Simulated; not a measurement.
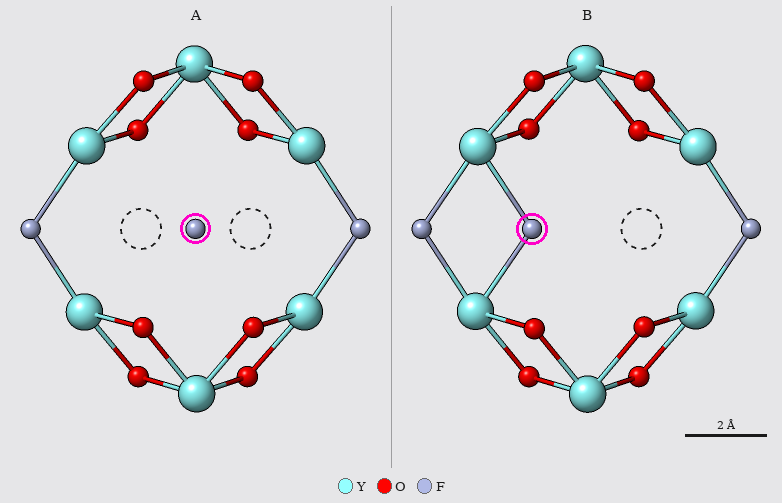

A vacancy jump of fluorine in YOF (P4/nmm phase), in a neutral cell with 23 atoms, whose images lie 7.7 Å apart. One frame is the relaxed vacancy; in the other the neighbouring F atom (ringed) was set half-way along its jump of 2.73 Å and all atoms were relaxed in the symmetry of that start. Dashed circles mark empty sites. The picture is a ball-and-stick view of the slice 3.8 Å thick through the jump, out to 4.6 Å from its middle, seen across the jump.

Level of theory: DFT PBE, scalar-relativistic, plane waves, PAW. (plane-wave cutoff 420 eV; k-point mesh 4 × 4 × 4; occupations gaussian; smearing width 0.05 eV; no spin polarisation; atoms relaxed in a fixed cell; force threshold 0.02 eV/Å).

Q: Which frame is the half-way one, and how far apart are the two in energy?

A: Frame A is the half-way start after relaxation. It lies 0.78 eV above the relaxed vacancy. The atom stays half-way, on the straight line. The symmetry of the start was kept and can hold it there, so for a path with one hump at the middle this is the barrier or an upper bound to it. There it has 2 Y as nearest neighbours, the closest at 2.16 Å. Both cells are metallic on the mesh.

Limits of the set-up: the cell has an odd number of electrons but was run without spin polarisation; the periodic images lie only 7.7 Å apart, so the values are limited by the cell's size.

Of two of the runs behind this (PBE relaxation; inputs of 23 atoms), the shorter took 72 s of wall time and the longer 2.2 min, on 4 threads of Arm Neoverse V2. Launch command: `dft run input.yaml --threads 4 --pin off --max-ram 9216MiB --backend cpu --events-out ev --progress --plain --runs-dir out`. The hosts were shared, so the times are rough. The program was a development build.
